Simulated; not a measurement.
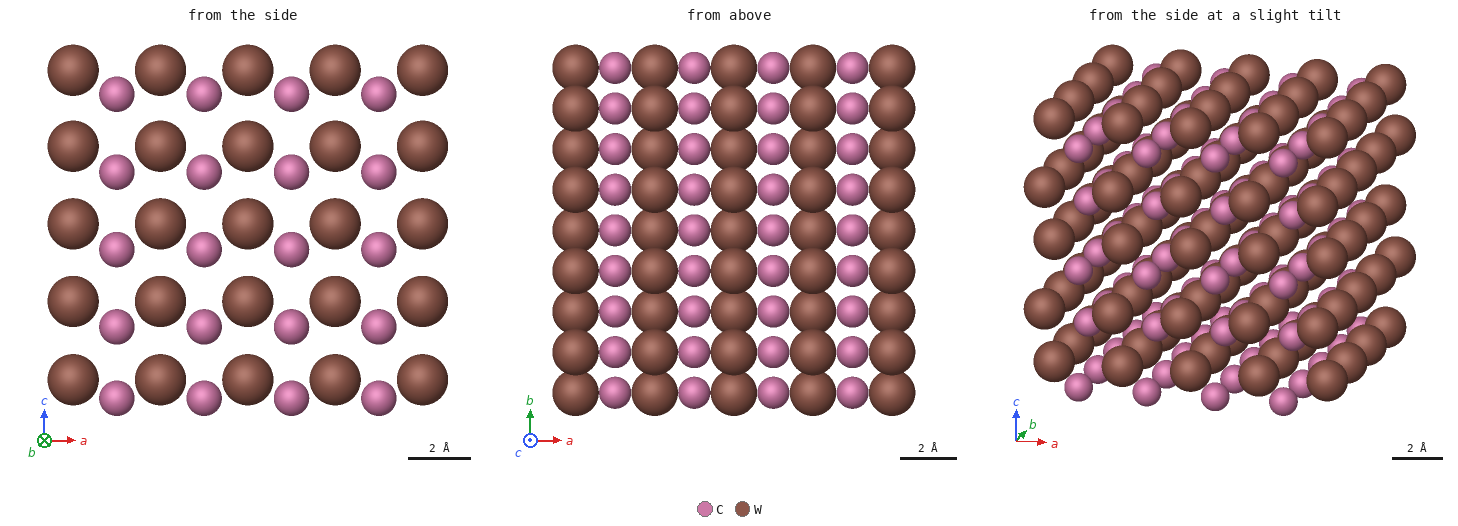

A spheres-only picture of a periodic slab, seen from the side, from above and from the side at a slight tilt. The surface normal points up in side views; the vacuum is left out. 4×4 cells are drawn in the plane, with atoms at the edges repeated.

The cell holds 5 W, 5 C. The slab was cut from bulk WC (P-6m2).

> Which species face the vacuum on either side?

The top face ends in W, the bottom face in C. The faces differ, so the slab can carry a dipole.

> What is the slab's thickness, atom centre to atom centre?

About 11 Å from the lowest to the highest atom.

> What is the order of the atomic planes, starting from the top?

Ten planes: W / C / W / C / W / C / W / C / W / C.

> Which lattice plane is parallel to the surface?

(1 0 0).

Computational set-up: unnamed code, DFT PBE, scalar-relativistic, plane waves, PAW, wavefunction cutoff 420 eV, k-point mesh 12×12×1, Gaussian smearing of 0.1 eV, no spin polarisation.

> What is the work function on either side?

5.21 eV at the top and 5.32 eV at the bottom.

The initial geometry was a measured structure from the Crystallography Open Database, from which, or from its relaxed cell, a slab was cut. The atoms were relaxed in a fixed cell with DFT PBE, scalar-relativistic, plane waves, PAW.

The PBE relaxation behind this (10 atoms in its input) needed 2.9 min of wall time on one thread of virtual AMD Turin (Zen 5), with a peak memory of 0.74 GiB. The command was `dft run input.yaml --threads 1 --pin off --max-ram 2560MiB --backend cpu --events-out ev --progress --plain --runs-dir out`. The host was shared, and the program was a development build.
